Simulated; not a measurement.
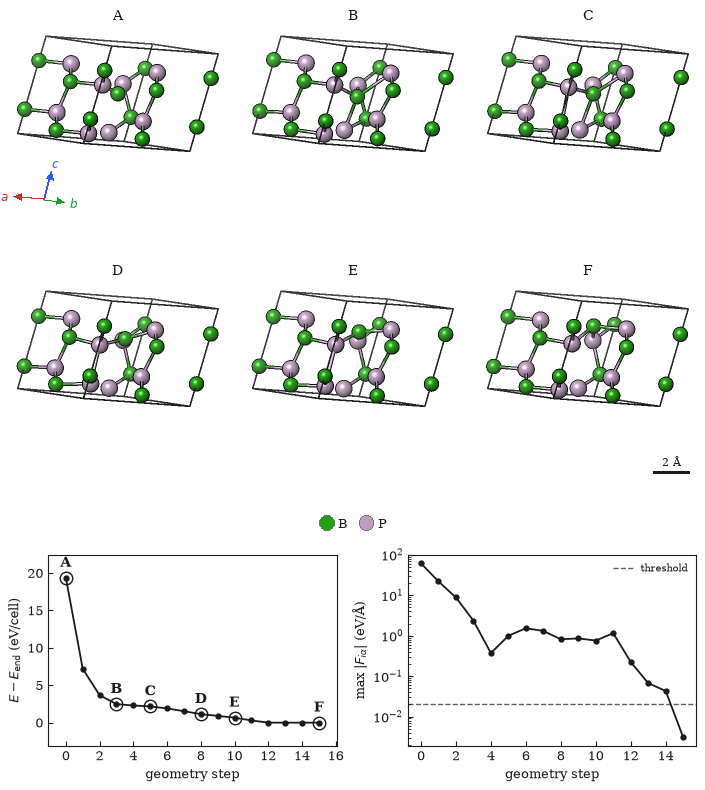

Frames of a relaxation of a defect cell of composition B₇P₈ (cell charge −3) (started half-way along a vacancy jump, in the symmetry of that start), marked on the history of the run. The picture is a ball-and-stick view of the cell of the calculation (origin shifted), seen from a free direction.

These are results of DFT PBEsol, scalar-relativistic, plane waves, PAW, not measurements.

Input
```yaml
crystal:
  lattice:
    - [-1.5896499981, 2.7533545628, -5.2744374029]
    - [-1.5896499981, 2.7533545628, 5.2744374029]
    - [6.3585999921, 1.0e-10, 0.0]
  atoms:
    - { symbol: B, position: [0.416440541, 0.9168927924, 0.3333333333] }
    - { symbol: B, position: [0.916440541, 0.4168927924, 0.5833333333] }
    - { symbol: B, position: [0.416440541, 0.9168927924, 0.8333333333] }
    - { symbol: B, position: [0.3331072076, 0.333559459, 0.1666666667] }
    - { symbol: B, position: [0.8331072076, 0.833559459, 0.1666666667] }
    - { symbol: B, position: [0.3331072076, 0.333559459, 0.6666666667] }
    - { symbol: B, position: [0.8331072076, 0.833559459, 0.6666666667] }
    - { symbol: P, position: [0.7293927924, 0.603940541, 0.3333333333] }
    - { symbol: P, position: [0.2293927924, 0.103940541, 0.3333333333] }
    - { symbol: P, position: [0.7293927924, 0.603940541, 0.8333333333] }
    - { symbol: P, position: [0.2293927924, 0.103940541, 0.8333333333] }
    - { symbol: P, position: [0.146059459, 0.5206072076, 0.1666666667] }
    - { symbol: P, position: [0.646059459, 0.0206072076, 0.1666666667] }
    - { symbol: P, position: [0.146059459, 0.5206072076, 0.6666666667] }
    - { symbol: P, position: [0.646059459, 0.0206072076, 0.6666666667] }
total_charge: -3
basis:
  ecutwfc: 420
kpoints:
  mp_grid: { grid: [4, 4, 4] }
hamiltonian:
  xc: pbesol
scf:
  occupations: { method: gaussian, width: 0.05 }
output:
  forces: true
  stress: true
  eigenvalues: true
  write_density: true
  write_potential: true
  elf: true
  volumetric_format: npy
relax:
  adjacent_minimum: "off"
  f_tol: 0.02
  max_steps: 60
  escape_saddle: false
```

Run as
```bash
dft run input.yaml --threads 4 --pin off --max-ram 9216MiB --backend cpu --events-out ev --progress --plain --runs-dir out
```

**Describe the path.**

B2 moves most: 1.46 Å along +c. By element the largest moves are B 1.46 Å, P 0.23 Å. The cell doesn't change. Among the contacts that change: B2–P12 3.375 → 1.965 Å, B2–P8 2.534 → 3.695 Å, B2–P13 2.517 → 3.662 Å, B2–P14 1.133 → 1.975 Å. New near contacts form: B2–P10 (2.53 → 2.00 Å), B2–P12 (3.38 → 1.96 Å), B2–P15 (2.52 → 1.97 Å). Among the angles between lasting bonds that change: B2–P14–B3 124.2° → 103.5°, B2–P14–B6 125.9° → 105.7°, P13–B3–P14 109.1° → 117.7°. Over 15 geometry steps the energy falls by 19.363 eV per cell of the calculation. Largest force component: 61 eV/Å at the start, 0.0031 eV/Å at the end. The run took 120 s on 4 threads of Arm Neoverse V2 (shared host), peak memory 0.69 GiB. From step 0 to 3: B2 moves most (0.42 Å), energy −16.883 eV per cell of the calculation. From step 3 to 5: B2 moves most (0.25 Å), energy −0.308 eV per cell of the calculation. From step 5 to 8: B2 moves most (0.58 Å), energy −1.032 eV per cell of the calculation. From step 8 to 10: B2 moves most (0.40 Å), energy −0.474 eV per cell of the calculation. From step 10 to 15: B2 moves most (0.36 Å), energy −0.666 eV per cell of the calculation.

```json
{"step": "0", "E − E(0), meV/atom": "0.00", "largest force component, eV/Å": "61.2273"}
{"step": "1", "E − E(0), meV/atom": "-810.99", "largest force component, eV/Å": "21.9716"}
{"step": "2", "E − E(0), meV/atom": "-1045.75", "largest force component, eV/Å": "8.7871"}
{"step": "3", "E − E(0), meV/atom": "-1125.52", "largest force component, eV/Å": "2.3524"}
{"step": "4", "E − E(0), meV/atom": "-1137.59", "largest force component, eV/Å": "0.3720"}
{"step": "5", "E − E(0), meV/atom": "-1146.07", "largest force component, eV/Å": "0.9949"}
{"step": "6", "E − E(0), meV/atom": "-1164.20", "largest force component, eV/Å": "1.5263"}
{"step": "7", "E − E(0), meV/atom": "-1188.56", "largest force component, eV/Å": "1.3135"}
{"step": "8", "E − E(0), meV/atom": "-1214.89", "largest force component, eV/Å": "0.8155"}
{"step": "9", "E − E(0), meV/atom": "-1230.17", "largest force component, eV/Å": "0.8587"}
{"step": "10", "E − E(0), meV/atom": "-1246.49", "largest force component, eV/Å": "0.7579"}
{"step": "11", "E − E(0), meV/atom": "-1271.13", "largest force component, eV/Å": "1.1534"}
{"step": "12", "E − E(0), meV/atom": "-1290.41", "largest force component, eV/Å": "0.2250"}
{"step": "13", "E − E(0), meV/atom": "-1290.82", "largest force component, eV/Å": "0.0673"}
{"step": "14", "E − E(0), meV/atom": "-1290.85", "largest force component, eV/Å": "0.0431"}
{"step": "15", "E − E(0), meV/atom": "-1290.87", "largest force component, eV/Å": "0.0031"}
```

Limits of the set-up: the periodic images lie only 6.2 Å apart, so the values are limited by the cell's size; the cell is charged, on a uniform background, and energies carry no finite-size correction.
